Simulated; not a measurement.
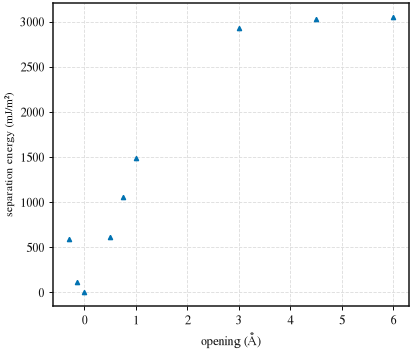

The picture above shows the separation energy against opening for Ga₂AsP, space group R3m (No. 160).

Structure:
```yaml
crystal:
  lattice:
    - [-1.96511, -3.40367, 0.00000]
    - [1.96511, -3.40367, 0.00000]
    - [0.00000, 0.00000, 19.25179]
  atoms:
    - { symbol: Ga, position: [0.00000, 0.00000, 0.60296] }
    - { symbol: Ga, position: [0.33333, 0.33333, 0.93629] }
    - { symbol: Ga, position: [0.66667, 0.66667, 0.26962] }
    - { symbol: Ga, position: [0.00000, 0.00000, 0.10789] }
    - { symbol: Ga, position: [0.33333, 0.33333, 0.44122] }
    - { symbol: Ga, position: [0.66667, 0.66667, 0.77456] }
    - { symbol: P, position: [0.00000, 0.00000, 0.23042] }
    - { symbol: P, position: [0.33333, 0.33333, 0.56375] }
    - { symbol: P, position: [0.66667, 0.66667, 0.89709] }
    - { symbol: As, position: [0.00000, 0.00000, 0.73033] }
    - { symbol: As, position: [0.33333, 0.33333, 0.06367] }
    - { symbol: As, position: [0.66667, 0.66667, 0.39700] }
```

Computed with an electronic-structure code: rigid opening of a crystal across a plane by lengthening cell vector c along the normal, one cut a cell, unrelaxed, by plane-wave density functional theory with PAW datasets, free energies less that of the undisturbed cell; scalar-relativistic. Level: r2SCAN, no spin polarisation.

- wave cutoff: 500 eV
- k mesh: 8×8×2
- occupations: Gaussian
- smearing width: 0.05 eV
- k shift: (0, 0, 0) (mesh steps)
- start: as given
- height of the cut: 0 (fraction of cell vector c)

The points at opening 0.25 Å, 1.50 Å and 2.00 Å are left out of the plot. What values does the calculation give there?

| opening (Å) | separation energy (mJ/m²) |
| --- | --- |
| 0.25 | 202.3 |
| 1.50 | 2154.8 |
| 2.00 | 2575.3 |

Note: gap closes along the scan on a mesh chosen for the insulator; reference crystal is not relaxed.

Run times: 12 of the runs behind this (r2SCAN single point; inputs of 12 atoms) took 10 to 29 s of wall time each (median 15 s), on 2 threads of AMD EPYC 9R45 (Zen 5). Launch command: `dft run input.yaml --threads 2 --pin off --max-ram 5120MiB --backend cpu --events-out ev --progress --plain --runs-dir out`. The hosts were shared, and the program was a development build.
